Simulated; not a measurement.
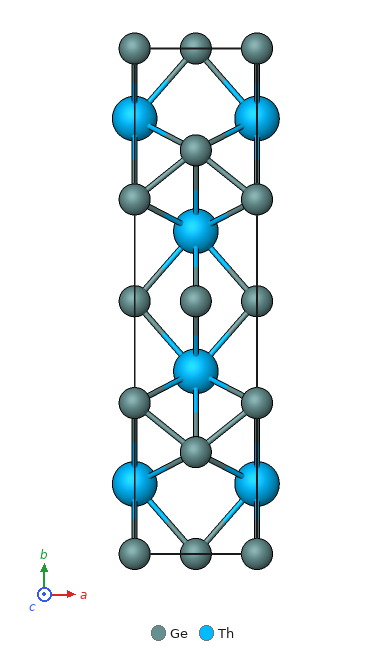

Shown here is a ball-and-stick view of the crystal, taken along the c axis. The conventional unit cell is drawn as a box.

Unit-cell dimensions: a = 4.061 Å, b = 16.774 Å, c = 4.156 Å, α = 90.00°, β = 90.00°, γ = 90.00°.

Sticks mark Ge–Ge up to 2.78 Å, Ge–Th up to 3.89 Å (cut-off distances).

The composition is ThGe$_{2}$.

Question: Which Bravais lattice does it have?

Answer: Base-centred orthorhombic.

Question: How many neighbours does Th have, and of what kind?

Answer: Each Th has ten Ge at about 3.1 to 3.4 Å.

Question: What kind of network do the bonds form?

Answer: The bonds build a three-dimensional framework.

The model was built from a structure listed in the Materials Project. The geometry comes from a coarse first relaxation with the program, DFT PBE, scalar-relativistic, plane waves, PAW.

The PBE fixed-volume relaxation behind this (6 atoms in its input) took 12 s of wall time on 8 threads of Arm Neoverse V1. The host was shared, and the program was a development build.
